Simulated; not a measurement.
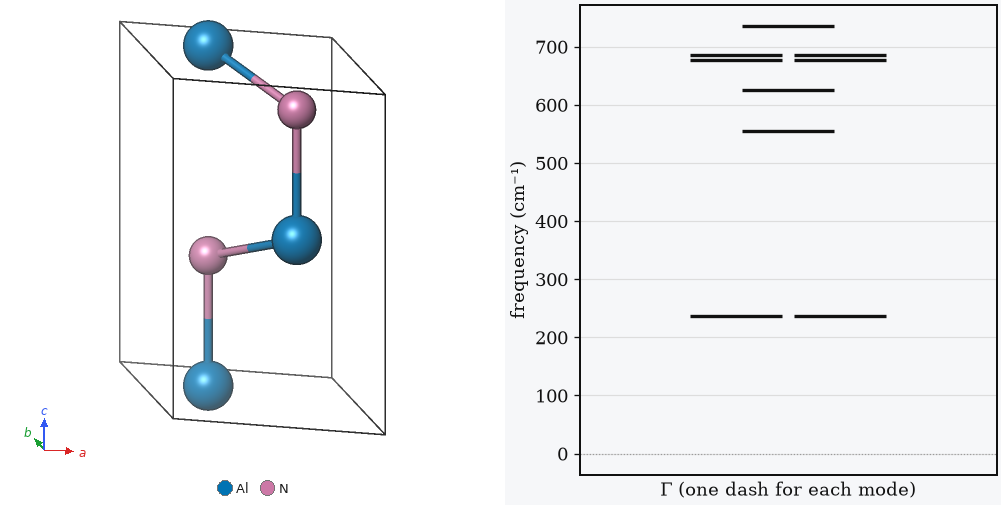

The plot gives the computed zone-centre optical phonon frequencies (the three acoustic modes are left out) for AlN, space group P6_3mc (No. 186). The conventional cell is drawn beside the plot.

Structure:
```cif
data_structure
_symmetry_space_group_name_H-M 'P 1'
_symmetry_Int_Tables_number 1
_cell_length_a 3.0930
_cell_length_b 3.0930
_cell_length_c 4.9453
_cell_angle_alpha 90.000
_cell_angle_beta 90.000
_cell_angle_gamma 120.000
_cell_volume 40.97
loop_
_atom_site_label
_atom_site_type_symbol
_atom_site_fract_x
_atom_site_fract_y
_atom_site_fract_z
_atom_site_occupancy
Al1 Al 0.33333 0.66667 0.00136 1
Al2 Al 0.66667 0.33333 0.50136 1
N1 N 0.33333 0.66667 0.38364 1
N2 N 0.66667 0.33333 0.88364 1
```

Calculation: harmonic phonon frequencies at the zone centre with atoms at rest in the given cell, without the long-range term of polar modes, the three translations left out, imaginary frequencies are negative; plane waves with PAW datasets, Γ-centred k mesh. Level: PBE, no spin polarisation.

| setting | value |
| --- | --- |
| wave cutoff | 420 eV |
| k mesh | 12×12×6 |
| occupations | fixed |
| pressure | 8 GPa |
| phonon method | linear response |

This calculation gives: highest mode 735.3 cm⁻¹ and lowest optical mode 236.3 cm⁻¹.

Now the cell is compressed by 2.9 % in volume, to 9.94 Å³/atom, with shape and atoms relaxed (pressure 15 GPa against 8). Predict the effect.

The highest mode rises from 735.3 to 760.3 cm⁻¹ (+3.4 %) and the lowest optical mode hardly changes (236.3 and 236.1 cm⁻¹). The shift of the highest mode amounts to a Grüneisen parameter of 1.12.

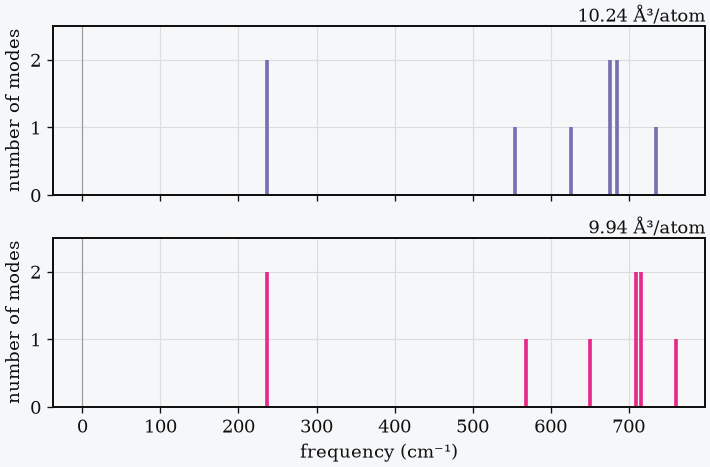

The two results together.

Two timed runs behind this (PBE phonon) took 2 min of wall time each, on one thread of Intel Xeon Platinum 8259CL (Skylake/Cascade Lake). Launch command: `dft run input.yaml --threads 1 --pin off --max-ram 3072MiB --backend cpu --events-out ev --progress --plain --runs-dir out`. The hosts were shared, so the times are rough. The program was a development build.
